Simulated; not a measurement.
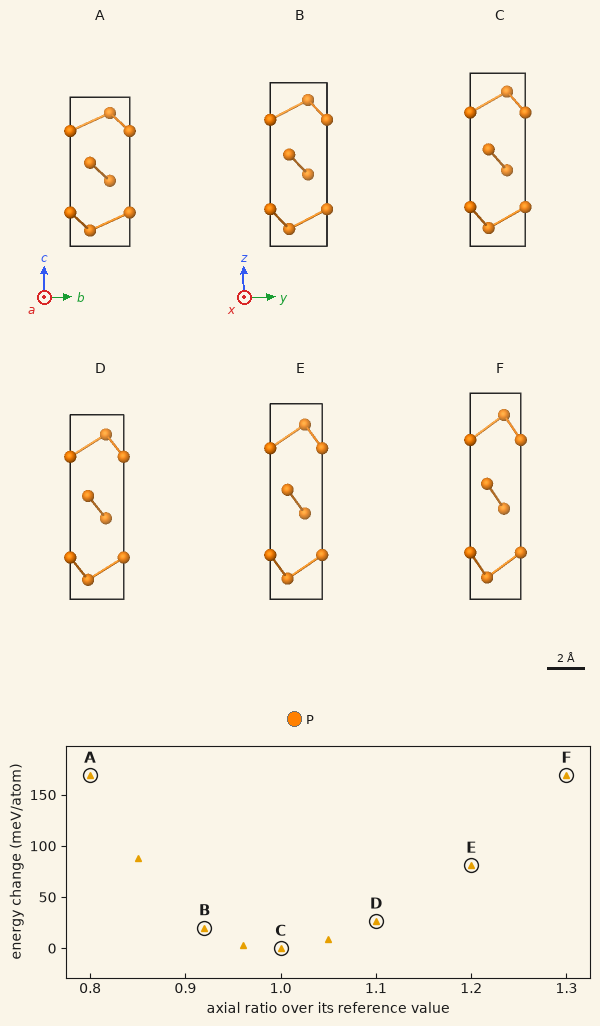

Solid P (R-3m): the ratio of the cell's length along z to its lengths across, counted as 1 for the reference, is changed at fixed volume (a c/a path), with the atoms kept at their fractional coordinates. x, y and z are the Cartesian axes of the input. The lettered frames are marked on the plot. A ball-and-stick model of the conventional cell (3 times the calculation's cell), repeated 1 × 1 × 1 with one cell outlined, seen along the a axis. Lengths and directions refer to the drawn axes.

The calculation used an electronic-structure code, DFT r2SCAN, scalar-relativistic, plane waves, PAW. Set-up: plane-wave cutoff 500 eV; k-point mesh 18 × 18 × 18; occupations gaussian; smearing width 0.15 eV; no spin polarisation. Energies (free energies at the smearing named) are counted from the cell as listed in its source, which wasn't relaxed.

Describe the profile.

The lowest computed point lies at the relative ratio 1.00 (0.0 meV/atom). The unrelaxed reference is under a pressure of 0.6 GPa. The distortion keeps the space group R-3m. At the relative ratio 1.30 the cell of the drawing goes a 3.451 → 3.162 Å, b 3.451 → 3.162 Å, c 9.389 → 11.184 Å.

The computed points:

```csv
axial ratio over its reference value,energy change (meV/atom)
0.80,169.1
0.85,88.4
0.92,20.1
0.96,3.0
1.00,0.0
1.05,9.1
1.10,26.5
1.20,81.2
1.30,169.1
```

Limits of the set-up: without a dispersion correction the spacing of layers or molecules that only dispersion holds together is unreliable.

Time and hardware: 9 of the runs behind this (r2SCAN single point; inputs of 2 atoms) needed 56 to 78 s of wall time each (median 67 s), on one thread of AMD EPYC (Zen 3). Launch command: `dft run input.yaml --threads 1 --pin off --max-ram 2560MiB --backend cpu --events-out ev --progress --plain --runs-dir out`. The hosts were shared, and the program was a development build.
